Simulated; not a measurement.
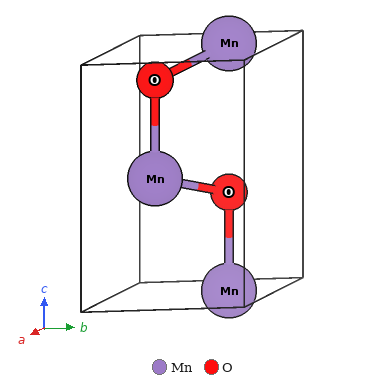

System: MnO, space group P6_3mc (No. 186). The picture shows the cell.

Starting cell:
```xyz
4
Lattice="3.4267 0.0000 0.0000 -1.7133 2.9676 0.0000 0.0000 0.0000 5.2141" Properties=species:S:1:pos:R:3 pbc="T T T"
Mn    0.0000    1.9784   -0.0295
Mn    1.7133    0.9892    2.5776
O     0.0000    1.9784    2.0443
O     1.7133    0.9892    4.6514
```

How it was computed, with an electronic-structure code: plane-wave density functional theory, PAW datasets, Gaussian smearing 0.05 eV: exchange couplings of a collinear magnet by the force theorem, energy is minus the sum of J e_i.e_j over ordered pairs of unit vectors (each pair twice, positive J parallel); DM vectors, first order in spin-orbit coupling, for the partner in the cell given. Level: PBE+U, collinear spin. Hubbard U_eff: Mn 3.9 eV. The state reached is ferromagnetic.

```csv
setting,value
PAW set,soft_2
wave cutoff,420 eV
k mesh,10×10×6
```

Predict the exchange couplings J of atom 1 (Mn) to its nearest 5 shells of magnetic neighbours. The cases: 3.27 Å; 3.43 Å; 4.74 Å; 5.21 Å; 5.85 Å.

The nearest shell has J = −7.83 meV, which favours antiparallel moments. The least value, −9.911 meV, is that of 3.43 Å, and the largest, 0.051 meV, that of 5.85 Å. In rising order: 3.43 Å (−9.911), 3.27 Å (−7.826), 5.21 Å (−0.469), 4.74 Å (0.018), 5.85 Å (0.051), in meV. The number of such neighbours is 6 for 3.27 Å, 6 for 3.43 Å, 6 for 4.74 Å, 2 for 5.21 Å and 12 for 5.85 Å. The partner atom is 2 for 3.27 Å, 1 for 3.43 Å, 2 for 4.74 Å, 1 for 5.21 Å and 2 for 5.85 Å.

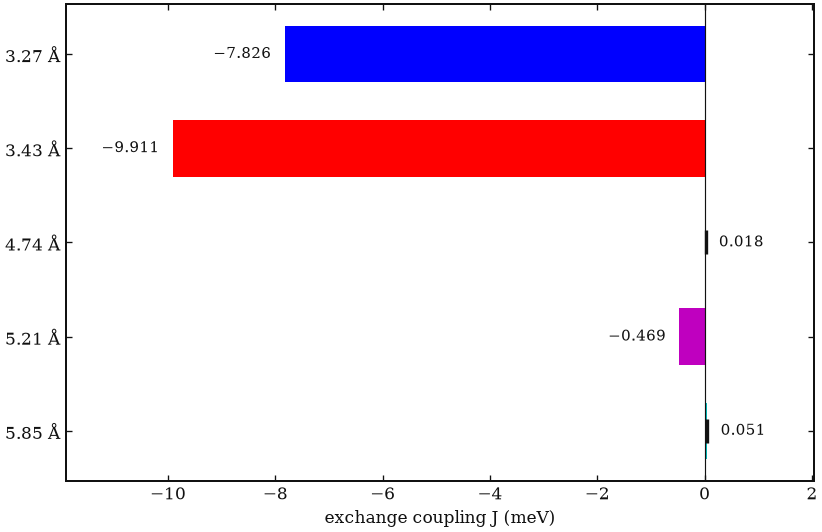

Caveats: a known weakness of the program can leave such a cell on a higher state; couplings not converged in the mesh; filled bands differ between k-points; not tested for a lower state; state of the open shells carried from another run; the saved state is not the lowest.

Time and hardware: a run of the calculation behind this (4 atoms in its input, 2 SCF iterations) took 8.3 min (wall time) on 4 threads of Intel Xeon Platinum 8175M (Skylake/Cascade Lake), with a peak memory of 2.5 GiB. Command: `dft run input.yaml --threads 4 --pin off --max-ram 9216MiB --backend cpu --events-out ev --progress --plain --runs-dir out`. The host was shared, so the time is rough. The program was a development build.
